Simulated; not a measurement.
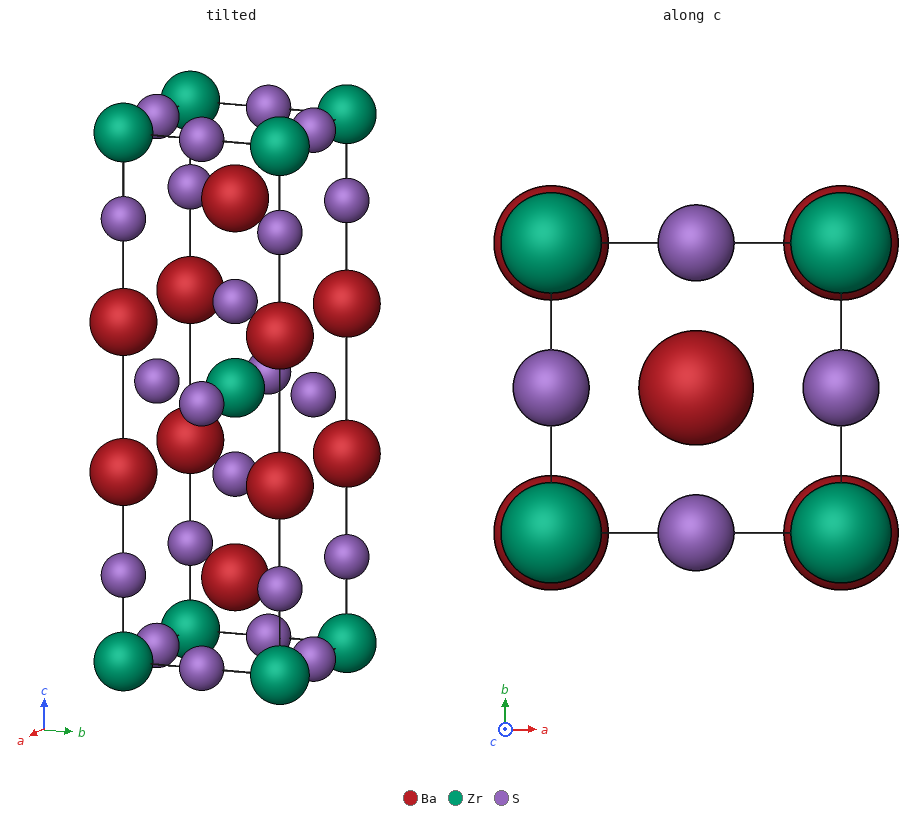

Structure drawing (spheres-only), viewed slightly off an axis and along the c axis. The frame is the conventional unit cell; atoms at its boundary are shown with their periodic copies.

Ba$_{2}$ZrS$_{4}$, K₂NiF₄ type, space group I4/mmm (No. 139), a = 4.982 Å, b = 4.982 Å, c = 15.820 Å, α = 90.00°, β = 90.00°, γ = 90.00°. The model was built from a structure listed in the Materials Project. Earlier steps of the study may have refined or changed the cell and positions. It was run through an electronic-structure code as a DFT input.

This one geometry was computed with an electronic-structure code (DFT, plane waves, PAW) at six levels of theory: LC-wPBE, dielectric-dependent PBE0 (fraction 1/eps_inf of PBE), PBE with spin-orbit coupling, PBE0, LDA and HSE06. It was relaxed beforehand with r2SCAN.

Which level gives the highest pressure at this volume, and what does that say about its equilibrium volume?

Highest: dielectric-dependent PBE0 (fraction 1/eps_inf of PBE) (-0.2 GPa) and PBE with spin-orbit coupling (0.2 GPa), which points to the largest equilibrium volume. Lowest, with the smallest volume: LDA (-3.8 GPa). Levels within 0.5 GPa of each other can't be told apart.

How does the band gap change with the level of theory?

LDA: a gap of 0.51 eV, indirect; PBE with spin-orbit coupling: a gap of 0.62 eV, indirect; HSE06: a gap of 1.37 eV, indirect; dielectric-dependent PBE0 (fraction 1/eps_inf of PBE): a gap of 1.39 eV, indirect; PBE0: a gap of 2.05 eV, indirect; LC-wPBE: a gap of 6.01 eV, indirect.

Collect the results in a table.

| level | cutoff (eV) | k-mesh of the run's cell | gap (eV) | pressure (GPa) |
| --- | --- | --- | --- | --- |
| LC-wPBE | 420 | 4×4×4 | 6.01 | -1.4 |
| dielectric-dependent PBE0 (fraction 1/eps_inf of PBE) | 420 | 4×4×4 | 1.39 | -0.2 |
| PBE with spin-orbit coupling | 420 | 8×8×8 | 0.62 | 0.2 |
| PBE0 | 420 | 4×4×4 | 2.05 | -0.6 |
| LDA | 420 | 8×8×8 | 0.51 | -3.8 |
| HSE06 | 420 | 4×4×4 | 1.37 | -0.6 |

Gaps are taken on the k-mesh or band path of each run.

Time and hardware: 6 timed runs behind this (inputs of 7 atoms) needed 2.6 s to 2.4 min of wall time each (median 71 s), on 4 threads of AMD EPYC 9R45 (Zen 5). For example: LDA single point, 2.6 s; LC-wPBE single point, 46 s; PBE0 single point, 96 s; HSE06 single point, 1.7 min. Launch command: `dft run input.yaml --threads 4 --pin off --max-ram 7372MiB --backend cpu --events-out ev --progress --plain --runs-dir out`. Each time covers all that its run computed. The hosts were shared, and the program was a development build.
